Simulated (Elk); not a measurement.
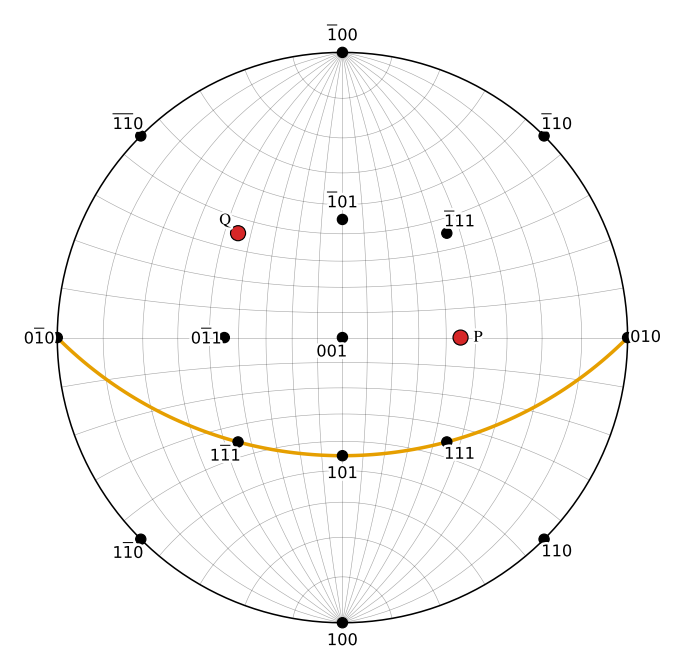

Stereographic projection of plane normals (upper hemisphere) centred on (0 0 1). Crystal: Na2S, the input geometry of an electronic-structure calculation (not necessarily at equilibrium). The drawing is computed from the coordinates (standard cell, symmetry found to 0.002 Å).

a = 6.498 Å, b = 6.498 Å, c = 6.498 Å, α = 90.00°, β = 90.00°, γ = 90.00°.

Index the poles marked P, Q.

P is (0 1 1), 45.0° from the centre; Q is (−1 −1 1), 54.7° from the centre.

Which zone does the coloured great circle trace?

The zone [1 0 −1]: its poles satisfy h − l = 0.

What is the angle between the normals of (0 1 0) and (1 0 0), and what are their d_hkl = 1/|g|?

90.0°; d = 6.498 Å and 6.498 Å.

The run behind this (3 atoms in its input) took 43 s of wall time on one thread (processor not recorded).
